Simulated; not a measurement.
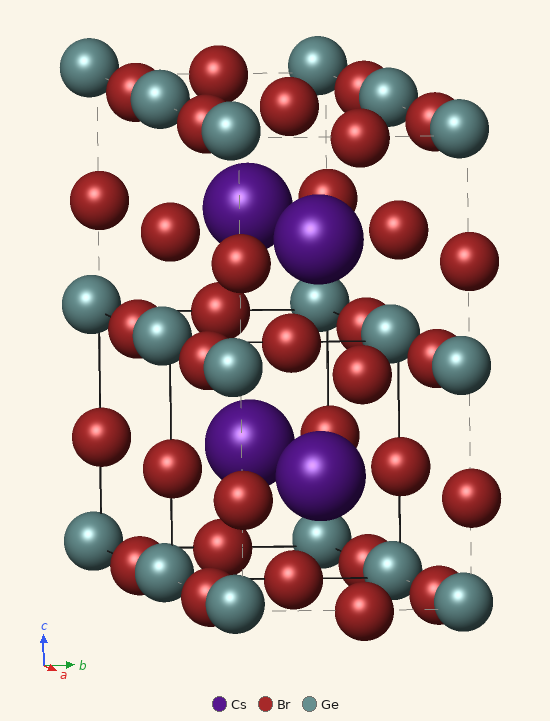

The figure gives a spheres-only picture of the atoms, viewed slightly off an axis. The picture spans 2×1×2 cells, one unit cell being drawn with solid lines.

CsGeBr$_{3}$, a = 5.74 Å, b = 5.69 Å, c = 5.71 Å, α = 91.67°, β = 91.69°, γ = 88.32°.

Calculation details: unnamed code, DFT, PBE, plane waves, PAW; an energy cutoff of 420 eV, a 4×4×4 sampling of the Brillouin zone, Fermi-Dirac smearing of 0.02 eV, no spin polarisation.

### Predict the gap.

A semiconductor at this level, with a gap of 1.37 eV, direct.

### State the hydrostatic pressure.

The computed pressure is 0.8 GPa (compressed: it would expand).

The cell started as a structure listed in the Materials Project. The cell was then strained or its atoms displaced on purpose. A calculation with the program used it as input.

Run time: the PBE single point behind this (5 atoms in its input) took 2.7 s (wall time) on 4 threads of AMD EPYC 9R45 (Zen 5), with a peak memory of 0.58 GiB. The host was shared, and the program was a development build.
